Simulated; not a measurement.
A periodic structure is given below.

```
Ta
1.0
     5.91368    0.00000    0.00000
    -2.95684    5.12140    0.00000
     0.00000    0.00000   20.82850
Ta
12
Direct
  0.33333 0.16667 0.38298
  0.33333 0.66667 0.38298
  0.83333 0.16667 0.38298
  0.83333 0.66667 0.38298
  0.66667 0.33333 0.50000
  0.66667 0.83333 0.50000
  0.16667 0.33333 0.50000
  0.16667 0.83333 0.50000
  0.00000 0.50000 0.61702
  0.00000 0.00000 0.61702
  0.50000 0.50000 0.61702
  0.50000 0.00000 0.61702
```

**What would you see if this were drawn?**

The element is tantalum. The cell holds twelve atoms. Ta takes two kinds of site: eight a cell with nine Ta at 2.96 to 2.98 Å; four a cell with twelve Ta in a cuboctahedral arrangement at 2.96 to 2.98 Å. The bonds build Ta layers parallel to (001).

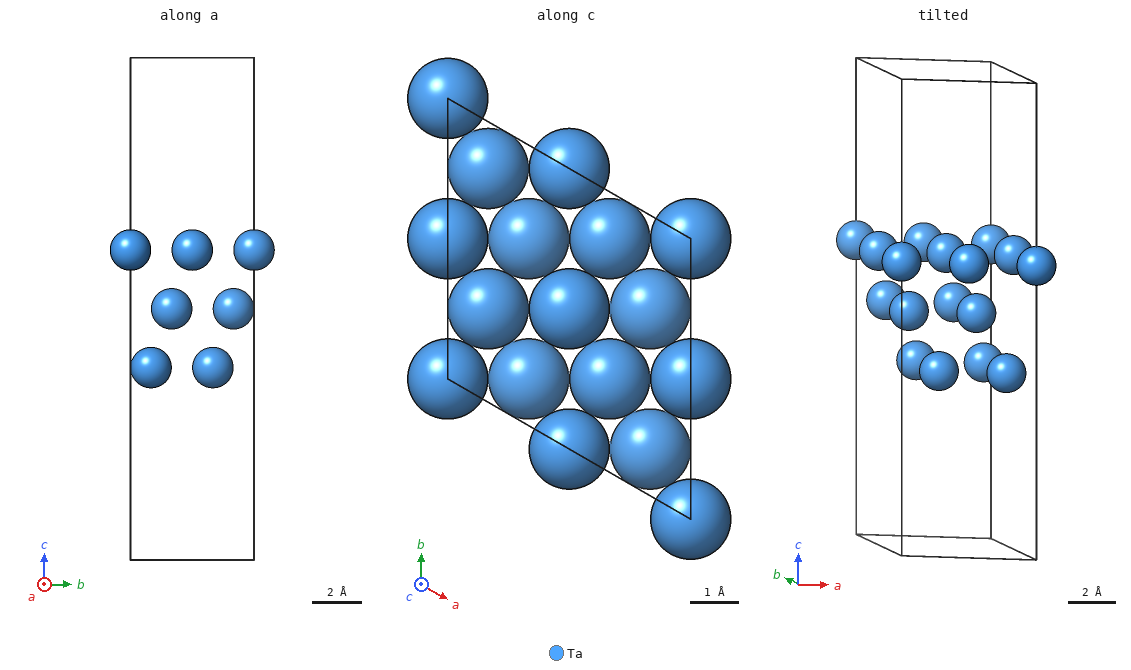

This spheres-only model is shown along the a axis, along the c axis and slightly off an axis. The simulation cell is outlined; an atom on or near a face, edge or corner is repeated at each equivalent position. Colours: tantalum blue.

The structure was taken from a structure as deposited in the Crystallography Open Database, from which, or from its relaxed cell, a slab was cut. The atoms were relaxed in a fixed cell with the program, DFT PBE+D3(BJ), scalar-relativistic, plane waves, PAW, but for four held in place.

A run of the PBE+D3(BJ) relaxation behind this (12 atoms in its input) needed 19 s on 4 threads of Arm Neoverse V2, with a peak memory of 1.2 GiB. The command was `dft run input.yaml --threads 4 --pin off --max-ram 10240MiB --backend cpu --events-out ev --progress --plain --runs-dir out`. The host was shared, and the program was a development build.
